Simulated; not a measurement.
## Single-point calculation, with input and output: W

System: W (Fm-3m, 1 atom in the cell).
Method: DFT PBEsol, scalar-relativistic, plane waves, PAW, no spin polarisation.

The structure derives from an entry of the Crystallography Open Database.

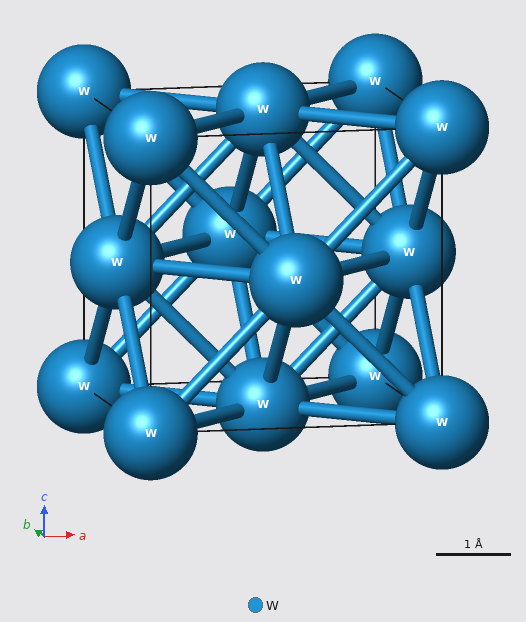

Figure 1. The structure as given in the input (ball-and-stick view of the cell 4 times as large as that of the calculation, set on its symmetry axes, seen slightly off an axis). An atom can appear more than once, as a periodic image. Near neighbours in the periodic cell (some may lie outside the picture): W has 12 W at 2.87 Å.

Key numbers:

| quantity | value |
| --- | --- |
| outcome | converged |
| space group (tolerance 0.01 Å) | Fm-3m (225) |
| electrons treated | 14 |
| free energy | −10256.0546 eV |
| Fermi energy | 20.571 eV |
| gap on the k-point mesh | none (metallic) |
| pressure | −12.21 GPa |
| largest force (length of the vector) | under 0.001 eV/Å |
| hardware | 2 threads of Arm Neoverse V2, 24 GiB of memory available, shared host |
| peak memory | 0.25 GiB |

Remarks:

Spin–orbit coupling is left out, which matters for W. The cell is under a tension of 12.2 GPa at this level, so it is not at its volume of zero pressure.

Input:
```yaml
crystal:
  lattice:
    - [0.0, 2.03, 2.03]
    - [2.03, 0.0, 2.03]
    - [2.03, 2.03, 0.0]
  atoms:
    - { symbol: W, position: [0.0, 0.0, 0.0] }
basis:
  ecutwfc: 420
kpoints:
  mp_grid: { grid: [8, 8, 8] }
hamiltonian:
  xc: pbesol
scf:
  occupations: { method: gaussian, width: 0.1 }
output:
  forces: true
  stress: true
  eigenvalues: true
```

Launched with:
```bash
dft run input.yaml --threads 2 --pin off --max-ram 5120MiB --backend cpu --events-out ev --progress --plain --runs-dir out
```

Output:
```
Engine: dft, aarch64-unknown-linux-gnu
Pseudopotentials: kind: paw
Pseudopotential: W, paw, valence charge 14, recommended cutoff 420 eV (normal), W.paw
Functional definition: PBEsol
  exchange = pbesol_x
  correlation = pbesol_c
Crystal: 1 atoms, lattice volume = 16.731 Å³
Basis set: ecut = 420 eV, 331 PW (Γ), exchange–correlation on 40×40×40 points (8 copies of the dense FFT grid, shifted against one another)
Bands: 11, of which v1, the nominal top of the filled ones, is band 7 counted from 1 (6 counted from 0)
Symmetry: 48 space group operations
Space group: Fm-3m (ITA 225), of the structure as read, at distance tolerance 2.6e-5 Å
k-points: 29 of 512
Non-local potential: W, projectors of the file, l = 0: 3, l = 1: 2, l = 2: 2, l = 3: 1
PAW form: soft (Blöchl's): semilocal exchange-correlation on the pseudo side does not see the compensation charge
PAW frozen core: W, regenerated for the run's functional, and the local potential with it (the file was generated under x = pbe(κ = 0.804, μ = 0.2195149727645171), c = pbe(β = 0.06672455060314922))
PAW one-centre angular grid: W, 590 points (default); XC on 64 Gauss nodes
Initial density: superposition of atomic densities (neutral atoms: chi_scale 0, normalization atom), corrected by the library's trained network
Initial wavefunctions: pseudopotential atomic-orbital guess
Functional: x = pbesol(κ = 0.804, μ = 0.12345679012345678), c = pbesol(β = 0.046)
SCF iter   1: F=—  HF=-10256.054798 eV  |F-HF|=—  |Δ(HF+E_count)|=         —  Δρ=2.60e-3  dr2=4.13e-4  ethr=1.77e-3  ⟨swp⟩=5.0  Hψ=1725  notcnv=0
preconditioner: auto → none  [metal: Δε(μ)=0.060 eV  Ē_g=8.369 eV  σ=0.100 eV  W_gap=0.31  n_scr=0 (ndim 8)  ℏωp=22.2 eV  f_vac=0.000  D(μ)=1.72/eV (n_scr^D=14)]
SCF iter   2: F=—  HF=-10256.054549 eV  |F-HF|=—  |Δ(HF+E_count)|=   2.48e-4  Δρ=1.22e-3  dr2=8.62e-5  ethr=2.95e-6  ⟨swp⟩=2.1  Hψ=652  notcnv=0
SCF iter   3: F=—  HF=-10256.054569 eV  |F-HF|=—  |Δ(HF+E_count)|=   1.94e-5  Δρ=1.57e-4  dr2=2.32e-6  ethr=6.16e-7  ⟨swp⟩=2.0  Hψ=472  notcnv=0
SCF iter   4: F=—  HF=-10256.054568 eV  |F-HF|=—  |Δ(HF+E_count)|=   7.90e-7  Δρ=6.49e-5  dr2=2.75e-7  ethr=1.66e-8  ⟨swp⟩=3.0  Hψ=521  notcnv=0
iter 5 did not close the SCF: its close was put off for the readings that it lacked (scf_convergence_deferred on its scf_iter line)
SCF iter   5: F=-10256.054568 eV  HF=-10256.054568 eV  |F-HF|=2.55e-11  |Δ(HF+E_count)|=   1.78e-8  Δρ=4.01e-6  dr2=8.73e-10  ethr=1.96e-9  ⟨swp⟩=2.9  Hψ=527  notcnv=0
SCF iter   6: F=-10256.054568 eV  HF=-10256.054568 eV  |F-HF|=8.91e-11  |Δ(HF+E_count)|=  2.82e-10  Δρ=1.24e-6  dr2=1.22e-10  ethr=6.24e-12  ⟨swp⟩=2.0  Hψ=1001  notcnv=0
SCF 1 converged in 6 iterations: F = -10256.054568 eV  dr2 = 1.22e-10
  greatest PAW one-centre occupation: 1.000 electrons in one spin orbital (limit 2), on the W atom at site 0 (counted from 0), in its partial waves of l = 0
SCF converged after 6 iterations
Free energy (F): -10256.054568 eV
Harris-Foulkes:  -10256.054568 eV  (|F-HF|=8.91e-11)
Internal energy: -10256.045952 eV  (E = F + TS)
E sigma→0 (E₀):  -10256.050260 eV
Entropy (-TS):   -0.008616 eV (-8.616 meV/atom)
Fermi energy:    20.570836 eV
--- Per-component energies (eV) ---
  E_band       = -100.815947
  E_kinetic    = 447.952657
  E_local      = -639.655950  (includes V_loc(G=0)·N_el)
  E_nonlocal   = 3.150059
  E_hartree    = 225.995706
  E_xc         = -264.233170
  E_vxc        = -237.355766  (∫ρ·V_xc dr)
  E_paw        = -8435.881409  (= ΣΔE_a)
  E_vpaw       = -126.898041  (= ΣTr[D̂ρ^β])
  E_aug_tail   = -0.000055  (compensation charges beyond the density's cutoff)
  E_ewald      = -1593.595583
  E_core_change = 0.221792  (= ΣΔE_core)
  E_smearing   = -0.008616  (= −TS)
  E_closure    = 0.000000  (closes the sum)
  Σ components = -10256.054568   (vs F -10256.054568, Δ=0.00e0)
--- Forces (eV/Å), atoms counted from 1 ---
  atom   1  W     -0.00000000    -0.00000000     0.00000000
  max |Σ_I F_I| component: 2.38e-31 eV/Å
--- Stress (GPa, compression-positive) ---
      -12.213003      -0.000000      -0.000000
       -0.000000     -12.213003      -0.000000
        0.000000      -0.000000     -12.213003
  P = ⅓ Tr σ = -12.2130 GPa (-122.130 kbar)
--- Band table (eV; the first three rows and the last of 29) ---
  k-point 0: bands = ["-52.9761", "-16.6577", "-16.6577", "-16.6577", "11.7549", "20.0914", "20.0914", "20.0914", "23.1237", "23.1237", "33.4340"]
  k-point 1: bands = ["-52.9618", "-16.8251", "-16.6793", "-16.6793", "12.4052", "19.6449", "20.3665", "20.3665", "22.9095", "22.9095", "34.6236"]
  k-point 2: bands = ["-52.9272", "-17.2153", "-16.7311", "-16.7311", "13.9422", "19.1203", "20.5189", "20.5189", "23.2233", "23.2233", "33.6056"]
  k-point 28: bands = ["-52.8454", "-17.3669", "-17.3669", "-17.0646", "17.0026", "18.6702", "18.6702", "21.8822", "26.2708", "30.5443", "31.1469"]
```

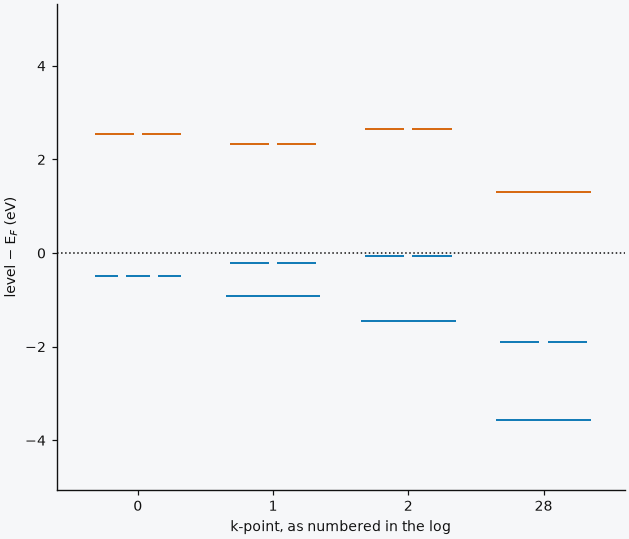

Figure 2. Kohn–Sham levels near the Fermi level (dotted) at the few k-points that the log prints; levels within 0.02 eV of each other stand side by side. The system is metallic on the full mesh.
